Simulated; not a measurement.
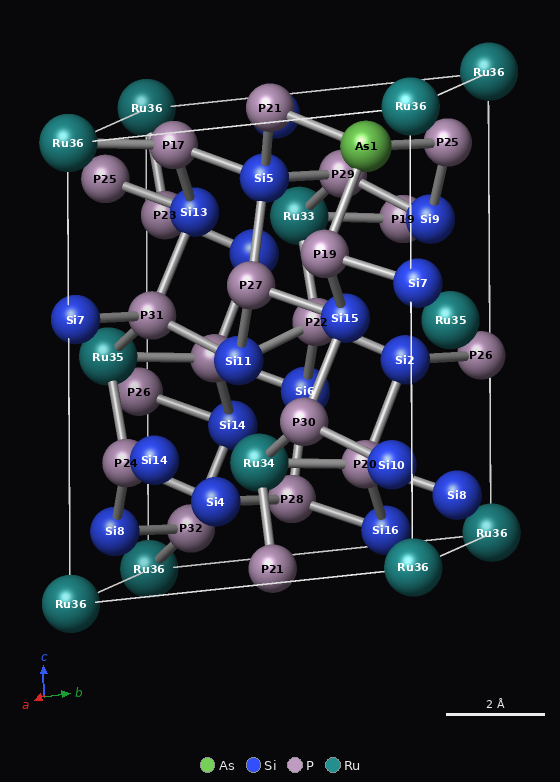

Fig. 1: The structure as given in the input (ball-and-stick view of the cell of the calculation, seen at an oblique angle; atoms are numbered from 1 in the order of the input).

# Single-point calculation of Ru$_{4}$Si$_{15}$AsP$_{16}$ (part 1 of 2)

- system: Ru$_{4}$Si$_{15}$AsP$_{16}$ (defect cell, 36 atoms in the cell)
- method: DFT PBE, scalar-relativistic, plane waves, PAW, spin-polarised

The structure derives from a Materials Project entry. Figures and captions count atoms from 1; the log counts them from 0 in places.

Input file:
```yaml
crystal:
  lattice:
    - [-0.418724, 5.620783, -5.729413]
    - [6.81727, 5.328094, 0.0]
    - [5.743672, -5.035405, -5.729413]
  atoms:
    - { symbol: As, position: [0.8472206563, 0.8359585145, 0.917162652], spin: 0.2 }
    - { symbol: Si, position: [0.3589041899, 0.8355413141, 0.4172460252] }
    - { symbol: Si, position: [0.1055696223, 0.3378677819, 0.6676956333] }
    - { symbol: Si, position: [0.6049602685, 0.3363192173, 0.1675265] }
    - { symbol: Si, position: [0.7015559275, 0.505823059, 0.8632600791] }
    - { symbol: Si, position: [0.2024634295, 0.5075586507, 0.3628370622] }
    - { symbol: Si, position: [0.9516692931, 0.0094185099, 0.6147295504] }
    - { symbol: Si, position: [0.4525871083, 0.0061493682, 0.1174273014] }
    - { symbol: Si, position: [0.394496128, 0.9193205225, 0.7187644052] }
    - { symbol: Si, position: [0.9014174808, 0.9191919307, 0.2240956916] }
    - { symbol: Si, position: [0.6501100518, 0.4161201327, 0.4708594978] }
    - { symbol: Si, position: [0.1529945733, 0.4130206218, 0.9683521959] }
    - { symbol: Si, position: [0.5122283439, 0.2575701968, 0.7950491356] }
    - { symbol: Si, position: [0.0174956146, 0.2527579064, 0.2953680979] }
    - { symbol: Si, position: [0.7627095872, 0.7538320936, 0.5447416992] }
    - { symbol: Si, position: [0.2656450368, 0.7547738323, 0.0466797441] }
    - { symbol: P, position: [0.7243805882, 0.2466318139, 0.9574325655] }
    - { symbol: P, position: [0.226052267, 0.247858426, 0.4569386128] }
    - { symbol: P, position: [0.9808079236, 0.7448507119, 0.7012934261], spin: 0.2 }
    - { symbol: P, position: [0.4795672751, 0.7447873448, 0.206963636] }
    - { symbol: P, position: [0.8598552051, 0.5598088968, 0.0239670648], spin: 0.2 }
    - { symbol: P, position: [0.3551233892, 0.5761521012, 0.5195089874] }
    - { symbol: P, position: [0.1025776204, 0.0776720937, 0.7715358185] }
    - { symbol: P, position: [0.604754147, 0.0761963636, 0.271978613] }
    - { symbol: P, position: [0.523351266, 1.00065564, 0.888101378], spin: 0.2 }
    - { symbol: P, position: [0.0477335452, 0.9858259346, 0.3916283543] }
    - { symbol: P, position: [0.794291599, 0.486390799, 0.639257184] }
    - { symbol: P, position: [0.2939868016, 0.4870312616, 0.1380081565] }
    - { symbol: P, position: [0.4015801873, 0.6662485019, 0.837584255] }
    - { symbol: P, position: [0.9022393892, 0.6638697299, 0.3375409412] }
    - { symbol: P, position: [0.6512507582, 0.1639258289, 0.5886598806] }
    - { symbol: P, position: [0.1549864281, 0.1604190685, 0.0893470111] }
    - { symbol: Ru, position: [0.25107624, 0.5033701625, 0.7477166818] }
    - { symbol: Ru, position: [0.7527950458, 0.4980687766, 0.2504126903] }
    - { symbol: Ru, position: [0.500922228, 1.0007964312, 0.5011138764] }
    - { symbol: Ru, position: [0.0025399729, 1.0029721726, 0.0022564322], spin: 0.2 }
magnetization:
  spin_polarized: true
basis:
  ecutwfc: 420
  fft_grid_basis: typed
kpoints:
  mp_grid: { grid: [2, 2, 1] }
hamiltonian:
  xc: pbe
scf:
  occupations: { method: gaussian, width: 0.05 }
output:
  forces: true
  stress: false
  eigenvalues: true
  bader: true
  write_density: true
  volumetric_format: npy
  populations: true
```

Machine: 4 threads of Arm Neoverse V2, 24 GiB of memory available, shared host.

Command:
```bash
dft run input.yaml --threads 4 --pin off --max-ram 10240MiB --backend cpu --events-out ev --progress --plain --runs-dir out
```

The program's output:
```
Engine: dft, aarch64-unknown-linux-gnu
Pseudopotentials: kind: paw
Pseudopotential: As, paw, valence charge 15, recommended cutoff 420 eV (normal), As.paw
Pseudopotential: Si, paw, valence charge 4, recommended cutoff 420 eV (normal), Si.paw
Pseudopotential: P, paw, valence charge 5, recommended cutoff 420 eV (normal), P.paw
Pseudopotential: Ru, paw, valence charge 16, recommended cutoff 420 eV (normal), Ru.paw
Functional definition: PBE
  parameter kappa = 0.804
  parameter beta = 0.06672455060314922
  exchange = pbe_x(kappa = kappa, mu = beta*pi^2/3)
  correlation = pbe_c(beta = beta)
Crystal: 36 atoms, lattice volume = 604.338 Å³
Basis set: ecut = 420 eV, 11819 PW (Γ), exchange–correlation on 108×120×128 points (8 copies of the dense FFT grid, shifted against one another)
Bands: 146, of which v1, the nominal top of the filled ones, is band 110 counted from 1 (109 counted from 0)
Symmetry: 1 space group operations
Space group: P1 (ITA 1), of the structure as read, at distance tolerance 8.5e-5 Å
Magnetic group: BNS 1.1 (UNI 1), of the structure as read, at distance tolerance 8.5e-5 Å
k-points: 4
Non-local potential: As, projectors of the file, l = 0: 2, l = 1: 2, l = 2: 3, l = 3: 1
Non-local potential: Si, projectors of the file, l = 0: 2, l = 1: 2, l = 2: 2
Non-local potential: P, projectors of the file, l = 0: 2, l = 1: 2, l = 2: 2
Non-local potential: Ru, projectors of the file, l = 0: 3, l = 1: 2, l = 2: 2, l = 3: 1
PAW form: soft (Blöchl's): semilocal exchange-correlation on the pseudo side does not see the compensation charge
PAW one-centre angular grid: As, 590 points (default); XC on 64 Gauss nodes
PAW one-centre angular grid: Si, 110 points (default); XC on 64 Gauss nodes
PAW one-centre angular grid: P, 110 points (default); XC on 64 Gauss nodes
PAW one-centre angular grid: Ru, 590 points (default); XC on 64 Gauss nodes
Initial density: superposition of atomic densities (chi_scale 0.1, normalization cell)
Starting moments: Σ|m| = 1 μB on 5 of 36 sites
Initial wavefunctions: pseudopotential atomic-orbital guess
Functional: x = pbe(κ = 0.804, μ = 0.2195149727645171), c = pbe(β = 0.06672455060314922)
SCF iter   1: F=—  HF=-50011.280343 eV  |F-HF|=—  |Δ(HF+E_count)|=         —  Δρ=2.85e-2 (↑2.85e-2 ↓2.79e-2)  dr2=1.77e1  dr2_m=2.68e-2  M=0.103 μB ∫|m|=0.159 μB  β_m=0.30  ethr=3.10e-3  ⟨swp⟩=8.1  Hψ=5856  notcnv=0  defer=43
Mixer restart at iter 1: flushing history
preconditioner: auto → Kerker (q_TF=auto, 2.304 Å⁻¹)  [metal: Δε(μ)=0.043 eV  Ē_g=8.466 eV  σ=0.050 eV  W_gap=0.45  n_scr=124 (ndim 8)  ℏωp=20.1 eV  f_vac=0.000  D(μ)=9.99/eV (n_scr^D=56)]
spin=Collinear: Kerker preconditioning applied to the charge; magnetization (m = ρ↑ − ρ↓) channel mixes plain (no charge-response kernel on spin).
SCF iter   2: F=—  HF=-50010.610092 eV  |F-HF|=—  |Δ(HF+E_count)|=   6.70e-1  Δρ=2.05e-2 (↑2.05e-2 ↓2.02e-2)  dr2=9.88e0  dr2_m=1.47e-2  M=0.040 μB ∫|m|=0.110 μB  β_m=0.64  ethr=3.10e-3  ⟨swp⟩=2.0  Hψ=1393  notcnv=0  defer=224
preconditioner: auto → Resta (q_TF=auto, 2.304 Å⁻¹)  ε∞=6.7  [insulator: Δε(μ)=0.093 eV  Ē_g=8.440 eV  σ=0.050 eV  W_gap=0.80  n_scr=124 (ndim 8)  ℏωp=20.1 eV  f_vac=0.000  D(μ)=4.50/eV (n_scr^D=18)  ε∞_Penn≈6.7]
spin=Collinear: Resta preconditioning applied to the charge; magnetization (m = ρ↑ − ρ↓) channel mixes plain (no charge-response kernel on spin).
SCF iter   3: F=—  HF=-50011.373262 eV  |F-HF|=—  |Δ(HF+E_count)|=   7.63e-1  Δρ=1.07e-2 (↑1.06e-2 ↓1.07e-2)  dr2=4.28e0  dr2_m=2.91e-4  M=0.001 μB ∫|m|=0.032 μB  β_m=0.56  ethr=3.10e-3  ⟨swp⟩=3.6  Hψ=1847  notcnv=0  defer=237
SCF iter   4: F=—  HF=-50011.055462 eV  |F-HF|=—  |Δ(HF+E_count)|=   3.18e-1  Δρ=3.32e-3 (↑3.32e-3 ↓3.25e-3)  dr2=4.76e-1  dr2_m=4.99e-5  M=-0.000 μB ∫|m|=0.012 μB  β_m=0.54  ethr=1.96e-3  ⟨swp⟩=2.8  Hψ=1720  notcnv=0  defer=232
SCF iter   5: F=—  HF=-50011.039818 eV  |F-HF|=—  |Δ(HF+E_count)|=   1.56e-2  Δρ=1.15e-3 (↑1.15e-3 ↓1.14e-3)  dr2=3.89e-2  dr2_m=2.36e-5  M=-0.000 μB ∫|m|=0.007 μB  β_m=0.72  ethr=2.17e-4  ⟨swp⟩=2.4  Hψ=1444  notcnv=0  defer=232
SCF iter   6: F=—  HF=-50011.060441 eV  |F-HF|=—  |Δ(HF+E_count)|=   2.06e-2  Δρ=5.67e-4 (↑5.67e-4 ↓5.64e-4)  dr2=1.32e-2  dr2_m=7.13e-7  M=-0.000 μB ∫|m|=0.002 μB  β_m=0.76  ethr=1.78e-5  ⟨swp⟩=2.2  Hψ=2075  notcnv=0  defer=232
SCF iter   7: F=—  HF=-50011.064465 eV  |F-HF|=—  |Δ(HF+E_count)|=   4.02e-3  Δρ=5.39e-4 (↑5.39e-4 ↓5.39e-4)  dr2=1.40e-2  dr2_m=1.56e-7  M=-0.000 μB ∫|m|=0.001 μB  β_m=0.62  ethr=6.02e-6  ⟨swp⟩=2.0  Hψ=2039  notcnv=0  defer=232
SCF iter   8: F=—  HF=-50011.063527 eV  |F-HF|=—  |Δ(HF+E_count)|=   9.38e-4  Δρ=1.38e-4 (↑1.38e-4 ↓1.38e-4)  dr2=8.00e-4  dr2_m=4.10e-8  M=-0.000 μB ∫|m|=0.000 μB  β_m=0.68  ethr=6.02e-6  ⟨swp⟩=2.0  Hψ=1293  notcnv=0  defer=232
SCF iter   9: F=—  HF=-50011.063577 eV  |F-HF|=—  |Δ(HF+E_count)|=   4.93e-5  Δρ=4.27e-5 (↑4.27e-5 ↓4.27e-5)  dr2=7.93e-5  dr2_m=2.25e-9  M=-0.000 μB ∫|m|=0.000 μB  β_m=0.71  ethr=3.65e-7  ⟨swp⟩=2.0  Hψ=1924  notcnv=0  defer=232
SCF iter  10: F=—  HF=-50011.063625 eV  |F-HF|=—  |Δ(HF+E_count)|=   4.80e-5  Δρ=3.23e-5 (↑3.23e-5 ↓3.22e-5)  dr2=5.00e-5  dr2_m=7.02e-10  M=0.000 μB ∫|m|=0.000 μB  β_m=0.62  ethr=3.62e-8  ⟨swp⟩=2.0  Hψ=2051  notcnv=0  defer=232
SCF iter  11: F=—  HF=-50011.063629 eV  |F-HF|=—  |Δ(HF+E_count)|=   4.38e-6  Δρ=1.26e-5 (↑1.26e-5 ↓1.25e-5)  dr2=6.89e-6  dr2_m=3.09e-10  M=0.000 μB ∫|m|=0.000 μB  β_m=0.60  ethr=2.28e-8  ⟨swp⟩=2.0  Hψ=1481  notcnv=0  defer=232
SCF iter  12: F=—  HF=-50011.063631 eV  |F-HF|=—  |Δ(HF+E_count)|=   1.82e-6  Δρ=4.33e-6 (↑4.33e-6 ↓4.32e-6)  dr2=6.90e-7  dr2_m=9.44e-11  M=0.000 μB ∫|m|=0.000 μB  β_m=0.64  ethr=3.15e-9  ⟨swp⟩=2.0  Hψ=1934  notcnv=0  defer=232
SCF iter  13: F=—  HF=-50011.063631 eV  |F-HF|=—  |Δ(HF+E_count)|=   4.46e-7  Δρ=4.33e-6 (↑4.33e-6 ↓4.28e-6)  dr2=8.74e-7  dr2_m=1.72e-11  M=0.000 μB ∫|m|=0.000 μB  β_m=0.51  ethr=3.15e-10  ⟨swp⟩=2.2  Hψ=2024  notcnv=0  defer=232
SCF iter  14: F=—  HF=-50011.063631 eV  |F-HF|=—  |Δ(HF+E_count)|=   9.53e-8  Δρ=1.11e-6 (↑1.08e-6 ↓1.11e-6)  dr2=4.73e-8  dr2_m=6.32e-12  M=0.000 μB ∫|m|=0.000 μB  β_m=0.67  ethr=3.15e-10  ⟨swp⟩=2.0  Hψ=1470  notcnv=0  defer=232
SCF iter  15: F=-50011.063631 eV  HF=-50011.063631 eV  |F-HF|=1.92e-8  |Δ(HF+E_count)|=   5.38e-8  Δρ=7.71e-7 (↑7.71e-7 ↓7.68e-7)  dr2=2.56e-8  dr2_m=3.45e-13  M=-0.000 μB ∫|m|=0.000 μB  ethr=2.16e-11  ⟨swp⟩=13.5  Hψ=7206  notcnv=0
SCF 1 converged in 15 iterations: F = -50011.063631 eV  dr2 = 2.56e-8
  greatest PAW one-centre occupation: 0.999 electrons in one spin orbital (limit 2), on the As atom at site 0 (counted from 0), in its partial waves of l = 2
```

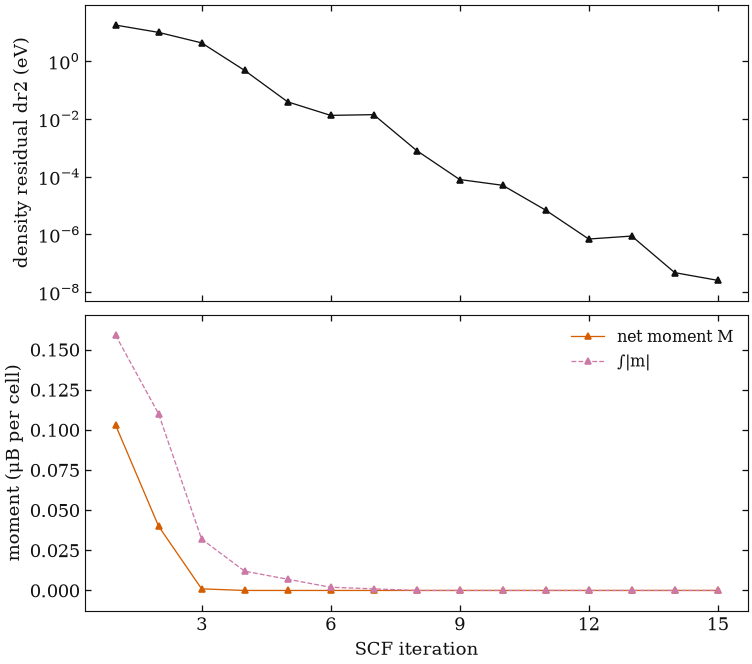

Fig. 2: Convergence of the self-consistent field: density residual dr2 and magnetic moment against the SCF iteration. The residual falls almost steadily, with no more than small rises. The net moment goes from 0.1 to 0.0 μB per cell, and ∫|m| falls to zero.

```
WARN: the starting moments were not kept: the SCF closed with an absolute magnetisation of 1.9e-6 μB, where they sum to 1 μB in size (5 sites). That is at most 0.1 of that sum. Measured as dr2_m measures the in/out step, that magnetisation stands 4.8e-14 eV from none, at or under the dr2_threshold of 1.0e-7 eV: it is no larger than a step whose dr2_m would equal this threshold. The system may hold no moment; this SCF shows only that its start led to no more than that. To try another start: raise the starting moments (crystal.atoms[].spin, magnetization.per_species, magnetization.initial_magnetization, or on a non-collinear deck that types none of these the spinor_matrix: blocks that start its atoms; where the total moment is fixed, keep their sum and leave initial_magnetization as it is; typed ones take the place of any that the run laid by itself, positive ones on a crystal's lanthanoids without a Hubbard term where scf.initial_density.shell_occupations: [] is typed) or, if the notice of its spin-set hold's release reads "site moments contracting" or "site moments show no strong build", lengthen the hold (scf.mixing.spin_hold: { on: { confirm: 4 } }). Each may lead to a state that holds a moment. A second SCF, from the converged charge density, with the starting moments and any scf.initial_density.shell_occupations laid on it anew, would have followed, and was not run: the deck does not ask for one (magnetization.retry_lost_moments is false, the default). To let it run, set magnetization.retry_lost_moments: true and run the deck again, where that key's refused combinations let it; where memory then withholds it, that run's warning says so.
SCF converged after 15 iterations
Magnetization: -0.0000 μB (109.5000 up, 109.5000 down)
Absolute magnetization: 0.0000 μB (∫|ρ↑−ρ↓|, with the PAW one-centre terms)
Spin contamination: 0.0000 ħ² per cell (⟨S²⟩ above its minimum at these occupations)
Per-site moments (μB) at R_I (Å): [(-9.543214740087236e-9, 0.9870645152527571), (-7.8368262054621e-9, 0.9548430006675509), (-1.1734724310250922e-9, 0.955572672135787), (-3.4241950950305875e-9, 0.9519308346597016), (2.045245121598587e-8, 0.9185254067273428), (2.116101502089621e-9, 0.9193616390097387), (2.0194294325847652e-8, 0.9208798383764973), (2.3158755505961073e-8, 0.9171108070622458), (2.681585063316206e-8, 0.939015617319191), (1.132318859073352e-8, 0.9389758748982052), (4.38808267798372e-9, 0.9443922375609176), (2.125495248031949e-8, 0.9448230631317511), (2.6636726384283195e-8, 0.9222813596835521), (-3.2080911061500276e-9, 0.9387957021416159), (1.3477017191776678e-8, 0.9374982306771431), (5.651727480566724e-9, 0.9384667769425237), (2.9893793443930266e-9, 0.9185254067273428), (-8.020397091312804e-9, 0.9193616390097387), (-7.929479293544632e-8, 0.9229785850864999), (-7.699377914447983e-9, 0.9171108070622458), (-6.663648266249908e-8, 0.9201848126097977), (-9.589165666002161e-9, 0.9250687082444496), (-6.367591124206308e-9, 0.9208798383764973), (-6.727646236175488e-9, 0.9209780890962262), (-1.1369896258958574e-7, 0.9222813596835521), (-9.052929167187524e-9, 0.9308164647863187), (-1.0013533973609372e-8, 0.9297431305498481), (-8.819482337984249e-9, 0.932100062968342), (-7.679319984992785e-9, 0.9336363257949708), (-9.017562498074846e-9, 0.9316922908724309), (-9.35689012330568e-9, 0.9313357435084584), (-6.186757586741035e-11, 0.923790301904406), (1.92340946924196e-8, 0.960331371732555), (-8.777756387112388e-9, 0.9652176211948192), (6.210247388280433e-8, 0.9626256541647895), (-7.947262946217325e-8, 0.9676076874356437)]
Free energy (F): -50011.063631 eV
Harris-Foulkes:  -50011.063631 eV  (|F-HF|=1.92e-8)
Internal energy: -50011.062999 eV  (E = F + TS)
E sigma→0 (E₀):  -50011.063315 eV
Entropy (-TS):   -0.000632 eV (-0.018 meV/atom)
Fermi energy:    10.689779 eV
--- Per-component energies (eV) ---
  E_band       = -785.119863
  E_kinetic    = 3938.953089
  E_local      = -14166.773543  (includes V_loc(G=0)·N_el)
  E_nonlocal   = 1626.080264
  E_hartree    = 5685.486035
  E_xc         = -2676.884638
  E_vxc        = -2741.603755  (∫ρ·V_xc dr)
  E_paw        = -32478.814674  (= ΣΔE_a)
  E_vpaw       = -812.740787  (= ΣTr[D̂ρ^β])
  E_aug_tail   = -0.000523  (compensation charges beyond the density's cutoff)
  E_ewald      = -11939.109009
  E_smearing   = -0.000632  (= −TS)
  E_closure    = -0.000000  (closes the sum)
  Σ components = -50011.063631   (vs F -50011.063631, Δ=0.00e0)
```

Cost: the run behind this (36 atoms in its input) took 2.3 min on 4 threads of Arm Neoverse V2. The machine was shared with other jobs. The program was a development build.
